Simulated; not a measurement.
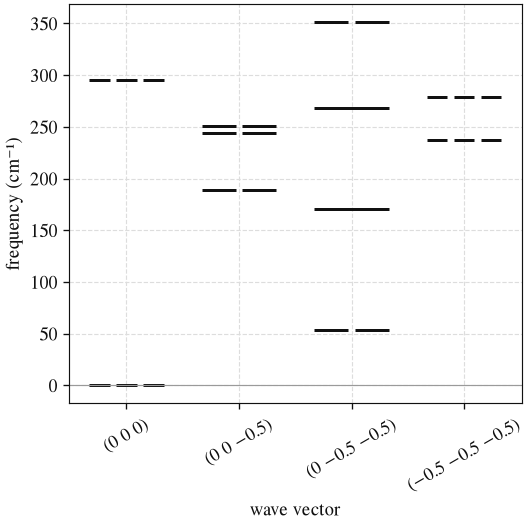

Plotted: phonon frequencies at several wave vectors (in fractions of the reciprocal vectors of the given cell) for ScAl, space group Pm-3m (No. 221). Imaginary frequencies are drawn as negative.

The given structure:
```yaml
crystal:
  lattice:
    - [3.31038, 0.00000, 0.00000]
    - [0.00000, 3.31038, 0.00000]
    - [0.00000, 0.00000, 3.31038]
  atoms:
    - { symbol: Sc, position: [0.50000, 0.50000, 0.50000] }
    - { symbol: Al, position: [0.00000, 0.00000, 0.00000] }
```

Method: harmonic phonon frequencies at the irreducible points of a q mesh with atoms at rest in the given cell, q in fractions of the reciprocal cell vectors, no long-range term at q = 0, imaginary frequencies are negative, the first points where there are many; plane waves with PAW datasets. Level: LDA, no spin polarisation.

| setting | value |
| --- | --- |
| wave cutoff | 420 eV |
| k mesh | 12×12×12 |
| occupations | Fermi–Dirac |
| smearing width | 0.15 eV |
| pressure | 0 GPa |
| phonon method | linear response |
| q mesh | 2×2×2 |

Q: What do the frequencies say about stability?

A: No frequency is imaginary, so the structure is stable to these displacements at the wave vectors computed.

Q: Where does the highest mode lie?

A: The highest mode among the wave vectors computed lies at 351.2 cm⁻¹, at (0 −0.5 −0.5).

Note: metal sensitive to the k mesh.

Cost: the LDA phonon run behind this took 53 s of wall time on 2 threads of virtual AMD Turin (Zen 5), with a peak memory of 0.75 GiB. Command: `dft run input.yaml --threads 2 --pin off --max-ram 6144MiB --backend cpu --events-out ev --progress --plain --runs-dir out`. The host was shared, and the program was a development build.
